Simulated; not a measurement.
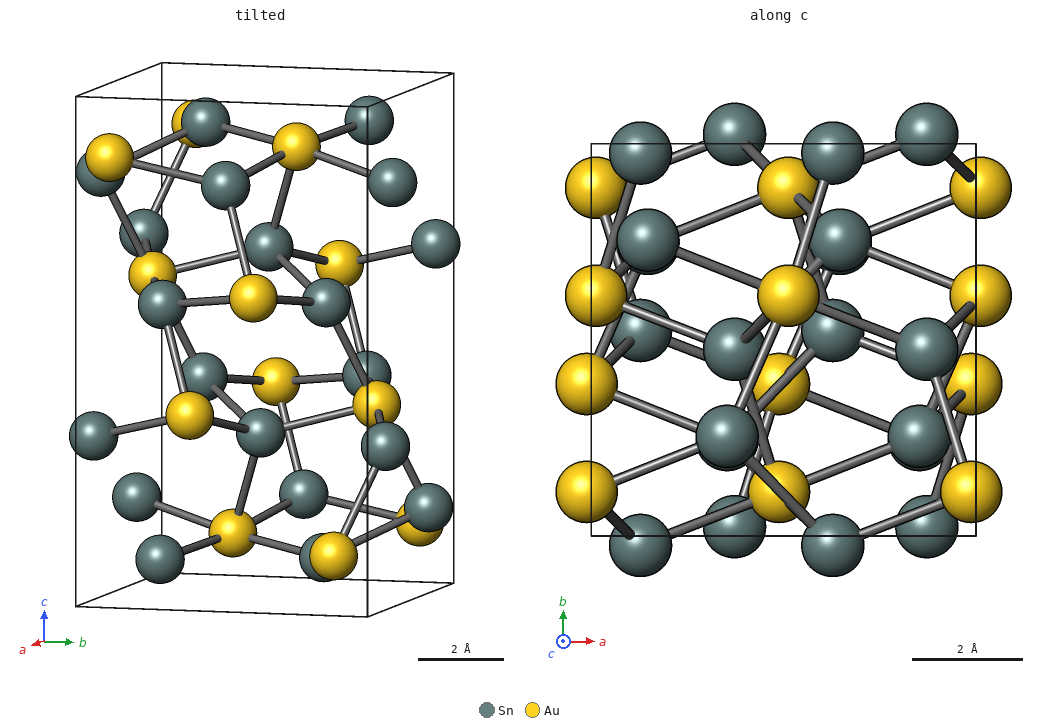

Crystal structure, ball-and-stick style, seen slightly off an axis and along the c axis. Lines trace the edges of the conventional unit cell.

Sn$_{2}$Au, space group Pbca (No. 61), a = 7.04 Å, b = 7.18 Å, c = 12.10 Å, α = 90.00°, β = 90.00°, γ = 90.00°.

Electronic-structure method: DFT PBE, scalar-relativistic, plane waves, PAW. Parameters: plane waves up to 420 eV, a 6×6×4 grid in reciprocal space, Gaussian smearing of 0.1 eV, no spin polarisation.

What is the electronic character?

A metal: bands cross the Fermi level.

State the hydrostatic pressure.

The computed pressure is 0.0 GPa, close to zero.

It goes back to a structure as deposited in the Crystallography Open Database. Earlier steps of the study may have refined or changed the cell and positions. It was run through an electronic-structure code as a DFT input.

The PBE single point behind this (24 atoms in its input) needed 10 min of wall time on 4 threads of Intel Xeon at 2.7 GHz, with a peak memory of 8.7 GiB. The host was shared, so the time is rough. The program was a development build.
